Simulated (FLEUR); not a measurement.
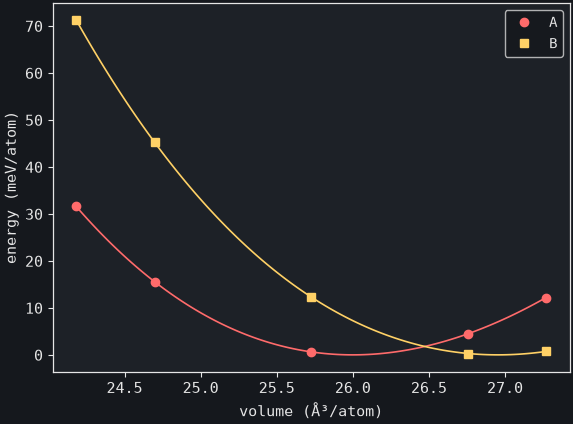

The figure compares two calculations of the energy against volume, each curve from its own zero. The first is for SnSe₂, space group P-3m1 (No. 164).

The cell holds 3 atoms.

Computed with FLEUR MaX-R8.1 (later development tree): all-electron LAPW DFT, no spin polarisation; energies at scaled volumes of the given cell, shape and fractions fixed, counted from the fit's minimum, third-order Birch-Murnaghan fit. Level: SCAN.

```tsv
setting	value
k mesh	8×8×5
occupations	Fermi–Dirac
smearing width	0.05 eV
potentials	all electron
program settings	basis FLAPW, kmax 4.43 1/bohr
```

In the second, the level changes from SCAN to LDA. The second calculation uses k mesh 8×8×5.

Which of A and B is the second calculation, and what did the change do?

Answer. A. The equilibrium volume falls from 26.95 to 26.00 Å³/atom (−3.5 %) and the bulk modulus rises from 64.3 to 69.2 GPa (+7.6 %).

For both, limits of the calculation: the atomic fractions, and in a volume scan the shape, are frozen while scaling, which makes layered, chain and framework solids too stiff.

V0 and the bulk modulus come from third-order Birch–Murnaghan fits.
